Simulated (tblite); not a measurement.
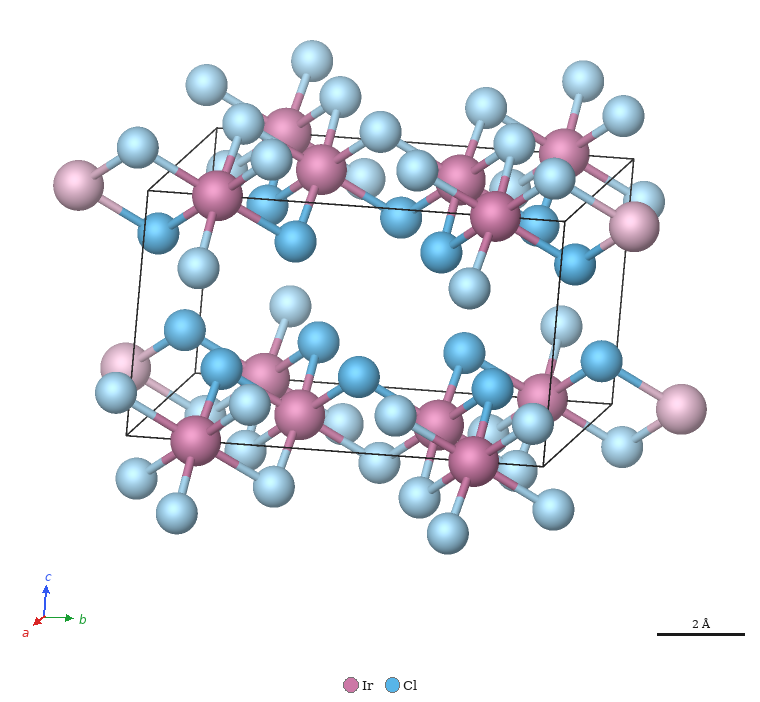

*The structure (ball-and-stick view of the cell 2 times as large as that of the calculation, set on its symmetry axes, seen slightly off an axis; neighbours outside the cell are drawn fainter). An atom can appear more than once, as a periodic image.*

Near neighbours in the periodic cell (some may lie outside the picture): Ir has 6 Cl at 2.25 to 2.26 Å; Cl has 2 Ir at 2.25 to 2.26 Å.

**IrCl$_{3}$: single-point calculation**

System: IrCl$_{3}$ (8 atoms in the cell).
Method: GFN2-xTB tight binding on a periodic cluster of cells at the zone centre (tblite 0.8.0).

The structure derives from a Materials Project entry. The geometry comes from this level: r2scan-rvv10 (a point of a series of volumes). It belongs to a series of runs on one base structure; here: volume -12%.

### Input
```python
import json
from ase import Atoms
from ase.build import make_supercell
from ase.units import Bohr, GPa, Hartree
from tblite.interface import Calculator

atoms = Atoms(['Ir', 'Ir', 'Cl', 'Cl', 'Cl', 'Cl', 'Cl', 'Cl'],
              cell=[[2.88867819, -5.00642607, 0.00131361], [2.88867819, 5.00642607, 0.00131361], [-1.82993423, 0.0, 5.38863206]],
              scaled_positions=[[0.166584948, 0.833415052, 0.0], [0.833415052, 0.166584948, 0.0], [0.922277611, 0.572530547, 0.230148207], [0.427469453, 0.077722389, 0.769851793], [0.777462341, 0.777462341, 0.768168973], [0.222537659, 0.222537659, 0.231831027], [0.572530547, 0.922277611, 0.230148207], [0.077722389, 0.427469453, 0.769851793]],
              pbc=True)
cluster = make_supercell(atoms, [[2, 2, 0], [-1, 1, 0], [0, 0, 2]])
calc = Calculator('GFN2-xTB', cluster.numbers, cluster.positions / Bohr, lattice=cluster.cell[:] / Bohr, periodic=cluster.pbc)
calc.set('temperature', 0.02 / Hartree)
calc.set('max-iter', 150)
res = calc.singlepoint()
levels = res.get('orbital-energies') * Hartree
nv = round(res.get('orbital-occupations').sum() / 2)
cells = len(cluster) // len(atoms)
out = {'energy_per_cell': res.get('energy') * Hartree / cells, 'homo': levels[nv - 1], 'lumo': levels[nv],
       'stress': (-res.get('virial') * Hartree / cluster.get_volume() / GPa).tolist(), 'charges': res.get('charges')[:len(atoms)].tolist(), 'electrons': 2 * nv / cells}
json.dump(out, open('results.json', 'w'))
for key, value in out.items():
    print(key, value)
```

Hardware: 1 thread of Arm Neoverse V2, 24 GiB of memory available, shared host.

Command:
```bash
python run.py
```

### Output
```
------------------------------------------------------------
  cycle        total energy    energy error   density error
------------------------------------------------------------
      1     -281.0572071617  -2.8136553E+02   4.0229443E-01
      2     -281.5376406817  -4.8043352E-01   1.4532004E-01
      3     -281.7501809483  -2.1254027E-01   6.2030604E-02
      4     -281.8496683854  -9.9487437E-02   6.3834277E-02
      5     -281.9319349949  -8.2266609E-02   1.1791987E-02
      6     -281.9334606391  -1.5256442E-03   6.3769256E-03
      7     -281.9337584792  -2.9784016E-04   4.3400405E-03
      8     -281.9340184821  -2.6000292E-04   1.1760034E-03
      9     -281.9340628287  -4.4346503E-05   3.6953454E-04
     10     -281.9340643543  -1.5256042E-06   2.7419474E-04
     11     -281.9340657814  -1.4270933E-06   1.0873962E-04
     12     -281.9340660904  -3.0906608E-07   7.1192304E-05
     13     -281.9340662044  -1.1393428E-07   2.0775661E-05
     14     -281.9340662107  -6.3409971E-09   1.4491446E-05
------------------------------------------------------------

 total:                                   4.268 sec
energy_per_cell -958.9770886348297
homo -11.937948027194071
lumo -9.95240997295197
stress [[14.558418712985823, -2.6113259082248687e-07, -0.0006560822781603758], [-2.6113259081833074e-07, 14.573568412121551, -8.134116302915007e-07], [-0.0006560822781605139, -8.13411630277287e-07, 7.187590388984891]]
charges [0.2331917676199715, 0.23319771628928332, -0.0768575736389466, -0.07685417312152043, -0.0794309415614129, -0.07946071572017656, -0.07685640044545566, -0.07685298471907072]
electrons 60.0
```

### Key numbers

```tsv
quantity	value
outcome	converged
space group (tolerance 0.01 Å)	C2/m (12)
electrons treated	60
total energy	−958.9771 eV
band gap	1.99 eV
pressure	12.11 GPa
wall time	4.8 s
peak memory	0.14 GiB
```
